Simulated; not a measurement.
BiClO

Input

```
crystal:
  lattice:
    - [3.88551, 0.0, 0.0]
    - [0.0, 3.88551, 0.0]
    - [0.0, 0.0, 7.3489]
  atoms:
    - { symbol: Bi, position: [0.0, 0.5, 0.67096] }
    - { symbol: Bi, position: [0.5, 0.0, 0.32904] }
    - { symbol: Cl, position: [0.5, 0.0, 0.8528] }
    - { symbol: Cl, position: [0.0, 0.5, 0.1472] }
    - { symbol: O, position: [0.5, 0.5, 0.5] }
    - { symbol: O, position: [0.0, 0.0, 0.5] }
hamiltonian:
  xc: lda
  pseudopotentials: { kind: paw }
kpoints:
  mp_grid: { grid: [7, 7, 4] }
scf:
  occupations: { method: fermi_dirac, width: 0.05 }
output:
  forces: true
  stress: true
  write_density: true
  write_potential: true
  elf: true
  volumetric_format: npy
relax:
  f_tol: 0.01
  max_steps: 40
  cell: { stress_tol: 0.05 }
```

Command:

```sh
dft run input.yaml --threads 2 --pin off --max-ram 5632MiB --backend cpu --events-out ev --progress --plain --runs-dir out
```

Below, planes, directions and counts refer to the conventional cell (a = 3.85 Å, b = 3.85 Å, c = 7.17 Å, α = 90.00°, β = 90.00°, γ = 90.00°).

The fields are those of the run's last geometry, not of the input's.

Space group P4/nmm.

Theory: Kohn-Sham DFT of a periodic cell, LDA, built-in PAW.

**What will maps of the valence pseudo-density and electron localisation function show?**

Bi–O (2.30 Å): ρ at the midpoint is about 0.51 e/Å³; the ELF peaks at about 0.85 in the valence shell of O, 0.6 Å from its nucleus, and drops to about 0.20 between the two atoms: no shared electron pair shows on this line.

**Metal or insulator at this level of theory?**

It is gapped, with a Kohn–Sham gap of 2.5 eV at the computed k-points (the band edges may lie off the mesh, which would make the gap smaller).

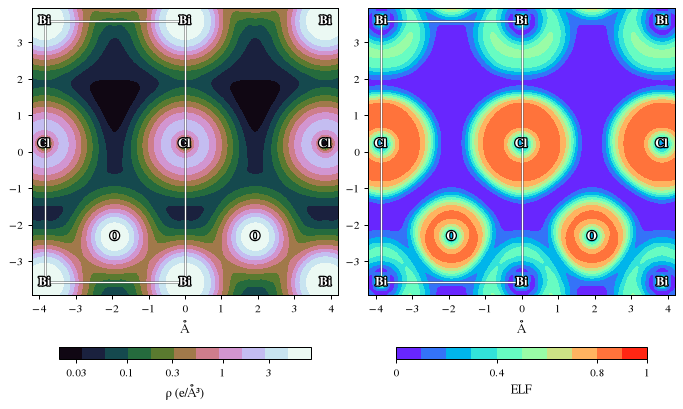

Computed valence pseudo-density and electron localisation function on the (100) plane of the conventional cell, in this order. 

In a PAW calculation such maps are meaningful between the atoms, not at the nuclei.

Cost: the LDA cell relaxation behind this (6 atoms in its input) took 16 s of wall time on 2 threads of Intel Xeon 6975P-C (Granite Rapids), with a peak memory of 0.49 GiB. The host was shared with other jobs. The program was a development build.
